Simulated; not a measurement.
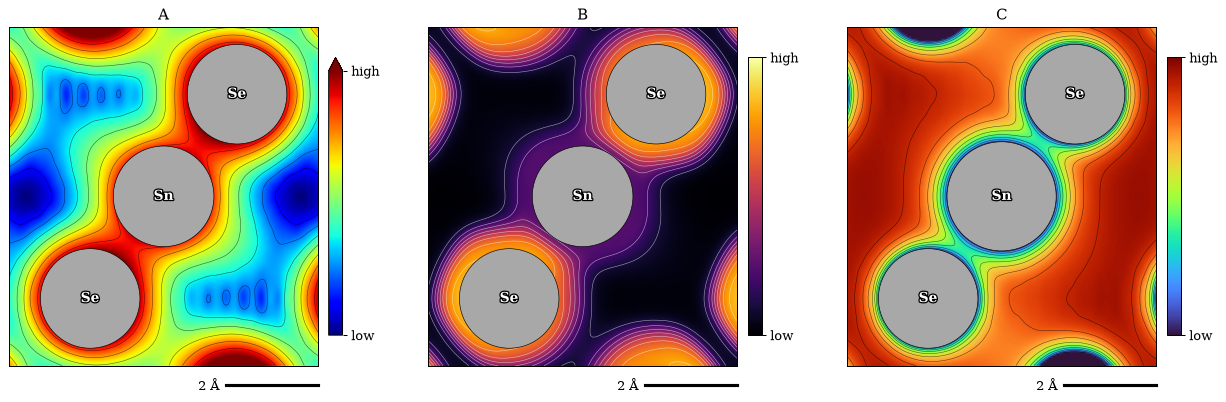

SnSe2: 3 fields on the (110) plane of the conventional cell, with unlabelled colour scales. Grey discs cover the atomic cores.

Space group P-3m1.

Level of theory: DFT PBE+D3(BJ), scalar-relativistic, plane waves, PAW.

> Match the panels to the quantities (electron localisation function, electrostatic potential energy of an electron and valence pseudo-density).

Panel A: valence pseudo-density. Panel B: electron localisation function. Panel C: electrostatic potential energy of an electron (low next to the atoms, rising into the space between them). From the grid: Sn–Se (2.73 Å): ρ is about 0.38 e/Å³ halfway; the ELF is about 0.60 at the midpoint.

Run time: a run of the PBE+D3(BJ) single point behind this (3 atoms in its input) needed 59 s of wall time on one thread of Arm Neoverse V1, with a peak memory of 0.61 GiB. The host was shared, so the time is rough. The program was a development build.
